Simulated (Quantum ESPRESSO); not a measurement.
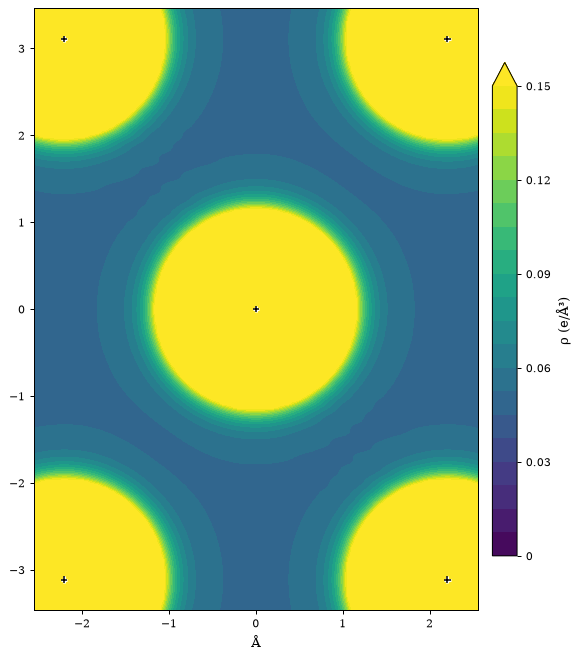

The valence pseudo-density on a plane through atoms (crosses mark nuclei in the plane).

Method: Kohn-Sham DFT of a periodic cell, PBE, SSSP 1.3 efficiency PBE (Quantum ESPRESSO).

Candidates:
A. SiC, a = 3.10 Å, b = 3.09 Å, c = 15.17 Å, α = 90.00°, β = 90.00°, γ = 120.00°. Space group P6₃mc.
B. Ca, a = 4.41 Å, b = 4.41 Å, c = 4.39 Å, α = 90.00°, β = 90.00°, γ = 90.00°. Space group I4/mmm; a cell that goes back to a database of computed crystals (as listed there, or changed since), not necessarily the ambient phase.
C. CdTe, a = 6.41 Å, b = 6.41 Å, c = 6.41 Å, α = 90.00°, β = 90.00°, γ = 90.00°. Space group F-43m; computed pressure about 4 GPa in this cell.

Which system is this?

Answer. Candidate B: Ca on the (101̄) plane of the conventional cell, which holds Ca. Ca–Ca (3.81 Å): ρ is about 0.05 e/Å³ halfway.

Timing: 3 timed runs behind this (PBE single point) took 15 s to 3.2 min of wall time each, on one thread of various Arm Neoverse and Intel Xeon processors. The hosts were shared with other jobs, which can slow a run. Quantum ESPRESSO was version 7.5.
